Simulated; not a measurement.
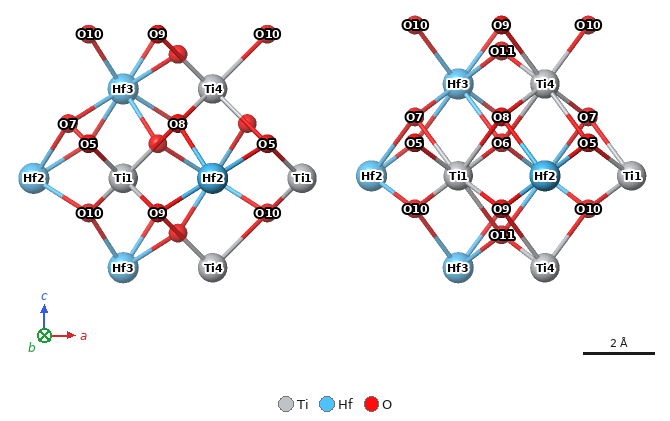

Two geometries of a crystal of HfTiO$_{4}$ (set up in Pban), drawn at one scale. One is the start of a relaxation, the other its converged end. The picture is a ball-and-stick view of the atoms within 4.2 Å of the atom that moves most (axes of the cell of the calculation), seen along the b axis.

The calculation used an electronic-structure code, DFT r2SCAN, scalar-relativistic, plane waves, PAW. (plane-wave cutoff 500 eV; k-point mesh 6 × 6 × 6; occupations gaussian; smearing width 0.02 eV; no spin polarisation; cell and atoms relaxed; force threshold 0.015 eV/Å; at most 60 steps)

Which geometry has the lower energy?

The left one is the relaxed one. Case: 2 of 4 Hf sites taken by Ti, cell and atoms relaxed. The largest moves relative to the cell, 0.30 Å, are those of 8 atoms (O5, O6, O7, O8 and others). O6 goes roughly along [−3 0 1]. Hf and Ti stay in place. Cell: a 4.910 → 5.064 Å (+3.1 %), b 4.910 → 4.868 Å (−0.9 %), c 5.204 → 5.063 Å (−2.7 %). Volume −0.5 %. Among the contacts that change: Hf2–O11 2.408 → 2.187 Å, Hf2–O10 1.971 → 2.188 Å, Ti1–O11 2.408 → 2.522 Å, Ti1–O10 1.971 → 1.863 Å. Bond angles that change, for instance: Ti1–O8–Hf3 109.2° → 96.2°, Hf2–O8–Ti4 109.2° → 120.1°, Ti1–O8–Hf2 92.3° → 96.2°. The space group (tolerance 0.01 Å) goes from Pban (No. 50) to P4/nbm (No. 125). After 6 accepted moves (7 points after the start) the energy has fallen by 1.462 eV per cell of the calculation. Largest force component: 2.3 eV/Å at the start, 0.0006 eV/Å at the end. Pressure: 2.44 GPa at the start and 0.02 GPa at the end. The SCF was repeated once at an unchanged geometry on a basis and grid sized afresh for the cell, which shifted the energy by 0.6 meV per cell of the calculation at most. Cost: 5.2 min on 2 threads of Intel(R) Xeon(R) Platinum 8488C (Sapphire Rapids), with other jobs on the host, peak memory 1.1 GiB.
